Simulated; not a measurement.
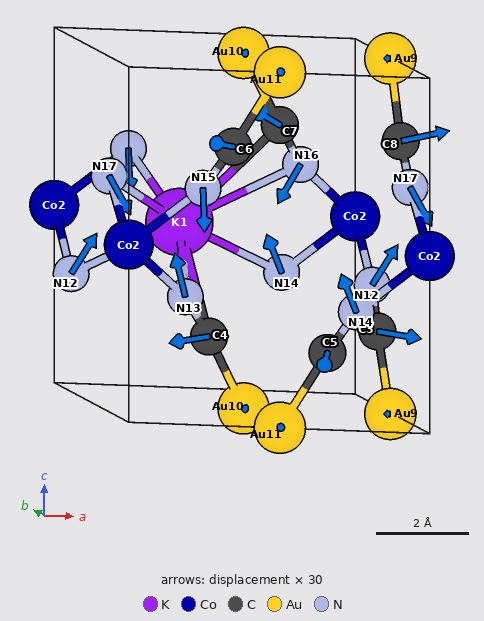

This is a relaxation of solid KCoAu₃C₆N₆ (set up in P312). The starting structure is drawn; blue arrows show the displacements, 30 times their true length.

The picture is a ball-and-stick view of the cell of the calculation, seen slightly off an axis.

These are results of DFT, PBE, plane-wave PAW, default files, scalar-relativistic, not measurements. (plane-wave cutoff 420 eV; k-point mesh 5 × 5 × 4; occupations fermi dirac; smearing width 0.05 eV; collinear spin; atoms relaxed in a fixed cell; force threshold 0.02 eV/Å; at most 60 steps)

Question: What did the optimiser do to the structure, and how much energy did it gain?

Answer: Over 4 accepted moves (5 points after the start) the energy falls by 12.4 meV per atom. Largest force component: 2.2 eV/Å at the start, 0.018 eV/Å at the end. 1 step only repeated the SCF at the same geometry. The largest moves, 0.037 Å, are those of C3, C4, C5, C6, C7 and C8. C8 goes roughly along [3 1 0]. By element the largest moves are C 0.037 Å, N 0.036 Å, Au 0.006 Å. K and Co stay in place. The cell doesn't change. Some distances before and after: K1–N12 2.950 → 2.920 Å, C3–N12 1.147 → 1.170 Å, K1–C3 3.208 → 3.193 Å, Co2–N12 2.119 → 2.105 Å. Bond angles that change, for instance: Au10–C7–N16 175.5° → 178.3°, Co2–N13–C4 163.3° → 161.0°. The space group stays P312 (No. 149).

The run behind this (17 atoms in its input) took 7.2 min (wall time) on 2 threads of Intel Xeon at 2.5 GHz (Skylake/Cascade Lake), with a peak memory of 1.3 GiB. Command: `dft run input.yaml --threads 2 --pin off --max-ram 5120MiB --backend cpu --events-out ev --progress --plain --runs-dir out`. The host was shared, so the time is rough. The program was a development build.
